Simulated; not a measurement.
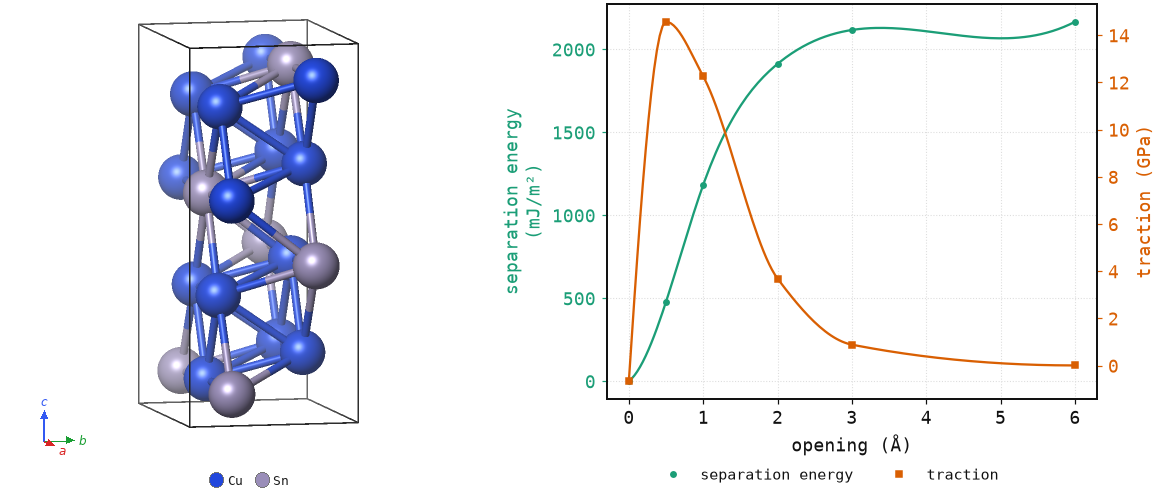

The plot gives the computed separation energy and traction against opening for Cu₃Sn, space group P6_3/mmc (No. 194). The cell is drawn beside the plot.

Starting cell:
```xyz
16
Lattice="2.7269 -4.7232 0.0000 0.0000 0.0000 -4.2924 8.1808 4.7232 0.0000" Properties=species:S:1:pos:R:3 pbc="T T T"
Cu    7.4128    2.8050   -1.0731
Cu    4.6859   -1.9182   -1.0731
Cu   10.1398   -0.4434   -3.2193
Cu    4.6859   -0.4434   -3.2193
Cu    3.4087   -2.6556   -3.2193
Cu    6.1356    2.0676   -3.2193
Cu    8.8626    0.2940   -1.0731
Cu    3.4087    0.2940   -1.0731
Cu    2.1315   -1.9182   -1.0731
Cu    4.8584    2.8050   -1.0731
Cu    2.1315   -0.4434   -3.2193
Cu    7.5853   -0.4434   -3.2193
Sn    8.8626    1.9680   -3.2193
Sn    3.4087    1.9680   -3.2193
Sn    0.6817    0.3936   -1.0731
Sn    6.1356    0.3936   -1.0731
```

How it was computed, with an electronic-structure code: rigid opening of a crystal across a plane by lengthening cell vector c along the normal, one cut a cell, unrelaxed, by plane-wave density functional theory with PAW datasets, free energies less that of the undisturbed cell; scalar-relativistic. Level: PBEsol, no spin polarisation.

- wave cutoff: 420 eV
- k mesh: 7×9×4
- occupations: Gaussian
- smearing width: 0.15 eV
- k shift: (0, 0, 0) (mesh steps)
- start: relaxed
- height of the cut: 0 (fraction of cell vector c)

### What work of separation does the curve reach?

The energy levels off at about 2170 mJ/m², the work of separating the two rigid halves, or 1080 mJ/m² for each new face on average.

### How does the separation energy vary with opening?

It rises from 0.0 mJ/m² at opening 0.0 Å to 2166.2 mJ/m² at 6.0 Å.

### How does the traction vary with opening?

It goes from −0.66 GPa at opening 0.0 Å to 0.01 GPa at 6.0 Å, not monotonically, with a high of 14.57 GPa at 0.5 Å.

Time and hardware: 6 of the runs behind this (PBEsol single point; inputs of 16 atoms) took 70 s to 3.3 min of wall time each (median 88 s), on 2 threads of Arm Neoverse V2. Launch command: `dft run input.yaml --threads 2 --pin off --max-ram 5120MiB --backend cpu --events-out ev --progress --plain --runs-dir out`. The hosts were shared, so the times are rough. The program was a development build.
